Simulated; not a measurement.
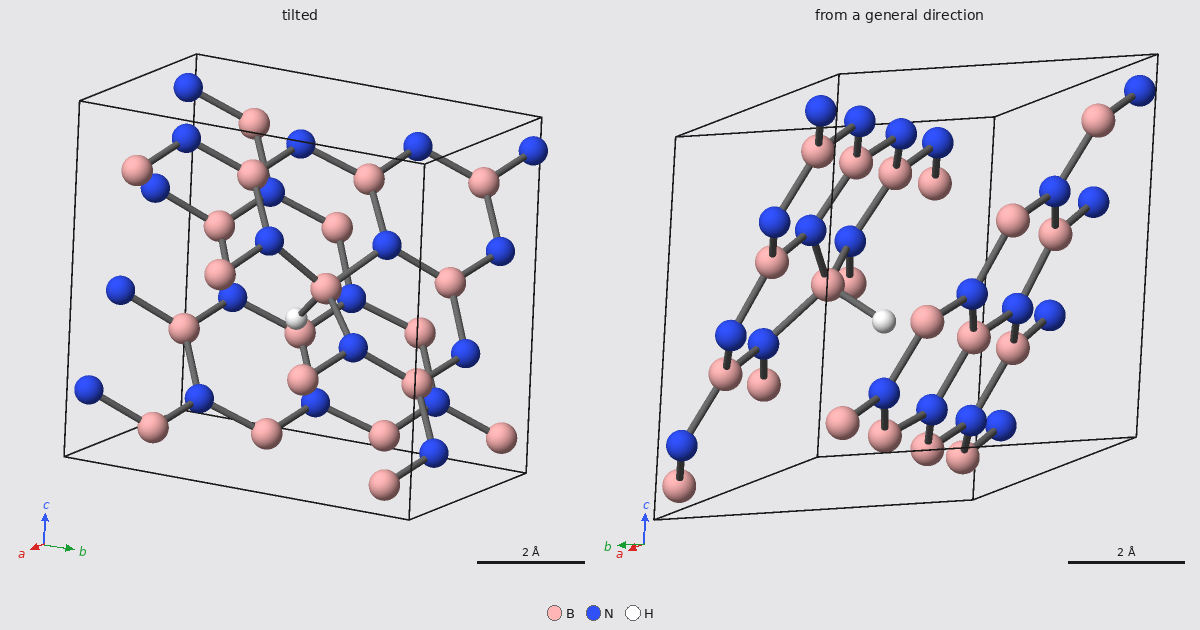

Shown here is a ball-and-stick view of the crystal, taken slightly off an axis and from a general direction. One supercell is framed, with atoms on its boundary repeated. The host is BN, in a cell of 32 sites, and the cell carries a charge of -1.

How does this supercell depart from the perfect host?

An interstitial hydrogen atom. It is bonded to one B at about 1.2 Å.

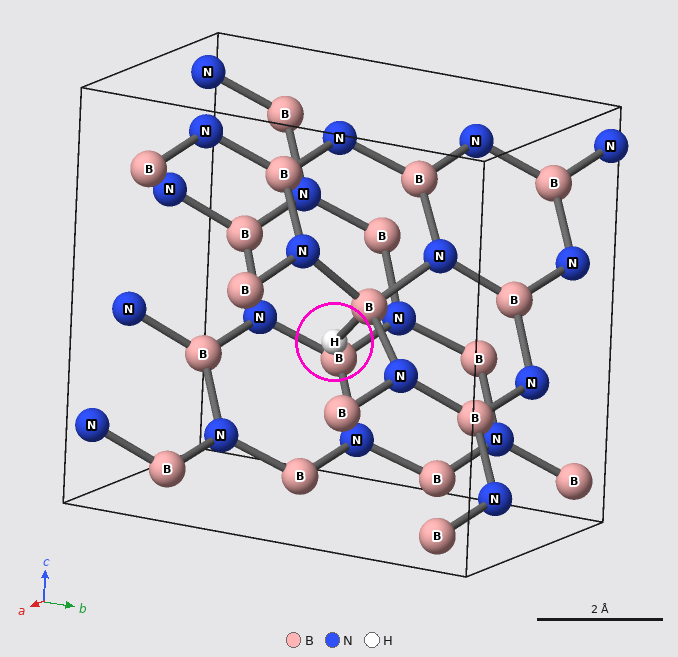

The same cell with a ring at the defect's site.

The atoms were relaxed in the host's cell with DFT PBE+D3(BJ), scalar-relativistic, plane waves, PAW.

The PBE+D3(BJ) relaxation behind this (33 atoms in its input) took 25 s of wall time on 4 threads of Arm Neoverse V2, with a peak memory of 0.79 GiB. The machine was shared, and the program was a development build.
